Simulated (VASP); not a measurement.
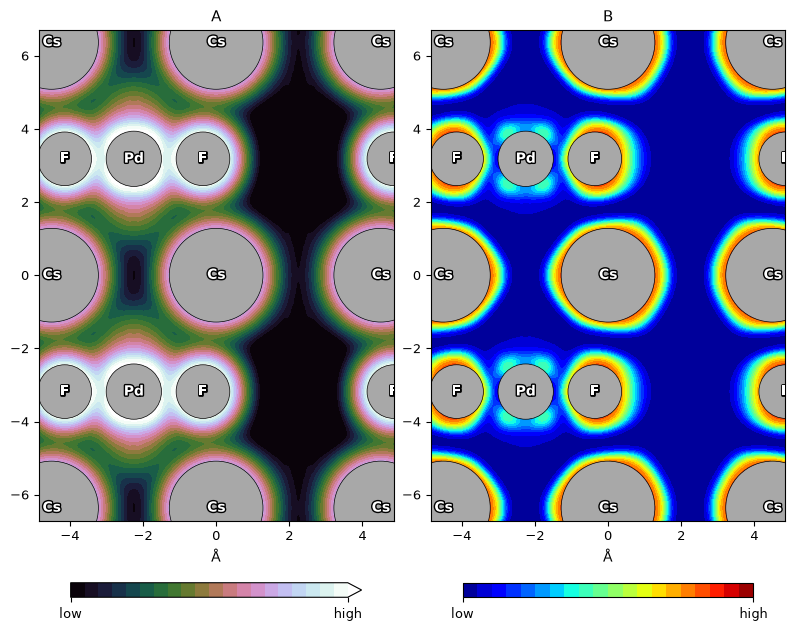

Cs2PdF6: 2 fields on the (101) plane of the conventional cell, with unlabelled colour scales. Grey discs cover the atomic cores.

Space group Fm-3m; not relaxed (largest force 1.2 eV/Å); computed pressure about 5 GPa in this cell.

The calculation used Kohn-Sham DFT of a periodic cell, PBE, VASP PAW PBE potentials, materialsproject (VASP 6.6.1).

The panels show electron localisation function and valence pseudo-density in some order. Assign them.

Answer. Panel A: valence pseudo-density. Panel B: electron localisation function. From the grid: Pd–F (1.89 Å): ρ is about 0.77 e/Å³ halfway; the ELF peaks at about 0.75 in the valence shell of F, 0.6 Å from its nucleus, and is about 0.25 at the midpoint (no shared electron pair shows on this line). Cs–F (3.20 Å): ρ is about 0.09 e/Å³ halfway, with its minimum of 0.07 e/Å³ about 1.8 Å from Cs; the ELF is about 0.10 at the midpoint: an ionic contact with no shared pair.

Timing: the PBE single point behind this (9 atoms in its input) took 88 s (wall time) on one MPI rank of Intel Xeon Platinum 8375C (Ice Lake). Launch command: `mpirun -np 1 vasp_std > vasp.out`. The host was shared with other jobs, which can slow a run.
